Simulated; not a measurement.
Take the following structure.

```cif
data_structure
_symmetry_space_group_name_H-M 'P 1'
_symmetry_Int_Tables_number 1
_cell_length_a 3.3046
_cell_length_b 4.6734
_cell_length_c 9.5967
_cell_angle_alpha 90.000
_cell_angle_beta 90.000
_cell_angle_gamma 90.000
_cell_volume 148.21
loop_
_atom_site_label
_atom_site_type_symbol
_atom_site_fract_x
_atom_site_fract_y
_atom_site_fract_z
_atom_site_occupancy
Ta1 Ta 0.00000 0.75000 0.86523 1
Ta2 Ta 0.50000 0.75000 0.13477 1
Ta3 Ta 0.00000 0.75000 0.37826 1
Ta4 Ta 0.50000 0.75000 0.62174 1
Ta5 Ta 0.50000 0.25000 0.86523 1
Ta6 Ta 0.00000 0.25000 0.13477 1
Ta7 Ta 0.50000 0.25000 0.37826 1
Ta8 Ta 0.00000 0.25000 0.62174 1
```

### What does this file describe?

The element is tantalum. Space group: Cmme (No. 67). Lattice: base-centred orthorhombic. The cell holds eight atoms. The Ta atoms are each bonded to eight Ta in a distorted cubic arrangement at 2.86 to 3.07 Å. Some metal-metal contacts may not be counted. The bonds build a three-dimensional framework.

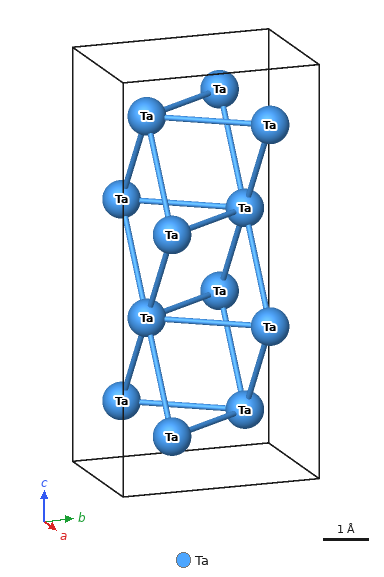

The crystal in a ball-and-stick representation, seen slightly off an axis. The parallelepiped is the conventional unit cell. Colours: tantalum blue.

The structure comes from a structure as deposited in the Crystallography Open Database. The crystal was then opened or pressed together across a cut. It was run through an electronic-structure code as a DFT input.

At this level of theory the cell isn't at rest (stretched, at -4 GPa), so its distances can differ from those at equilibrium, the more so the softer the solid.

The r2SCAN single point behind this (4 atoms in its input) took 23 s on 2 threads of AMD EPYC 9R45 (Zen 5), with a peak memory of 1.4 GiB. Command: `dft run input.yaml --threads 2 --pin off --max-ram 5120MiB --backend cpu --events-out ev --progress --plain --runs-dir out`. The host was shared, so the time is rough. The program was a development build.
